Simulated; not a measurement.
System: Tl, space group Fm-3m (No. 225), 1 atom in the cell.

```cif
data_structure
_symmetry_space_group_name_H-M 'Fm-3m'
_symmetry_Int_Tables_number 225
_cell_length_a 4.3300
_cell_length_b 4.3300
_cell_length_c 4.3300
_cell_angle_alpha 90.000
_cell_angle_beta 90.000
_cell_angle_gamma 90.000
_cell_volume 81.18
loop_
_atom_site_label
_atom_site_type_symbol
_atom_site_symmetry_multiplicity
_atom_site_Wyckoff_symbol
_atom_site_fract_x
_atom_site_fract_y
_atom_site_fract_z
_atom_site_occupancy
Tl1 Tl 4 a 0.00000 0.00000 0.00000 1
```

Method: DFT, PBE, PAW with the program's default frozen-core files, scalar-relativistic, no spin polarisation, 14×14×14 k mesh, Fermi-Dirac smearing of 0.05 eV.

What will the band structure look like? The path is Γ–X–U–K–Γ–L–W–X.

A metal: 1 band crosses the Fermi level along this path. Bands cross the Fermi level on Γ–X, K–Γ, Γ–L, L–W and W–X, and not on X–U and U–K. At W the nearest levels lie 2.70 eV below and 0.10 eV above the Fermi level.

The cell is at 38 GPa in this functional. Spin-orbit coupling is left out, which matters for Tl.

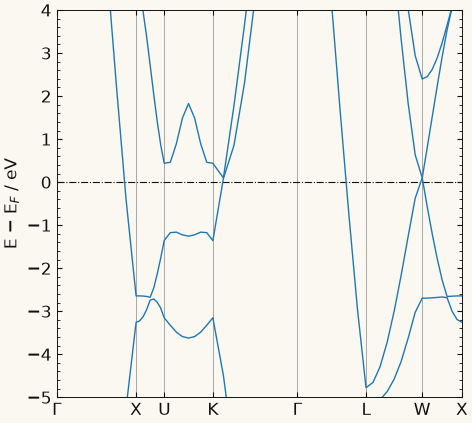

Band structure. Energies are counted from the Fermi level. The path runs straight from each named point to the next.

The run behind this took 8 s (wall time) on one thread (processor not recorded). The program was a development build.
